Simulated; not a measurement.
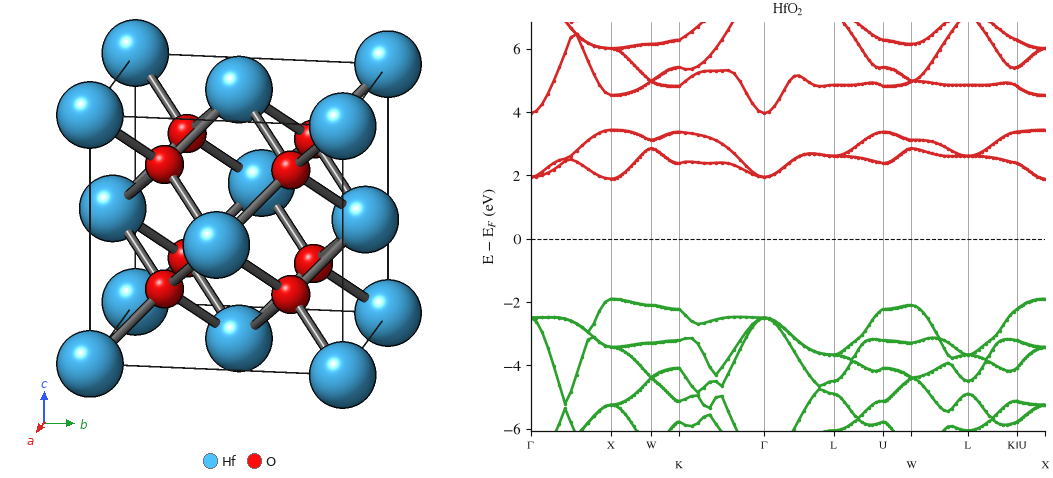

Band structure of fluorite-type HfO2, space group Fm-3m, 3 atoms in the primitive cell (cubic a = 5.115 Å), beside the structure. BLYP, built-in PAW, no spin polarisation, no spin-orbit coupling, 9×9×9 k mesh, 420 eV cutoff. Energies are counted from the Fermi level.

The material is gapped. The gap along this path is 3.79 eV and direct: both edges lie at X. At Γ the lowest conduction band lies only 0.05 eV higher. The top valence level at X is a single band, not degenerate (spin aside). The top valence band spans 1.8 eV and the lowest conduction band 1.0 eV. The direct gaps are 4.95 eV at W, 4.61 eV at U and 6.28 eV at L.

Spin-orbit coupling is left out, which matters for Hf. The PAW data sets were made with another functional. LDA, GGA and most meta-GGA functionals understate gaps. The cell is at 4 GPa in this functional. The usual form of HfO2 is monoclinic (baddeleyite).

Timing: the BLYP band structure behind this (3 atoms in its input) took 1.8 s (wall time) on 2 threads of Arm Neoverse V2, with a peak memory of 0.31 GiB. The host was shared, and the program was a development build.
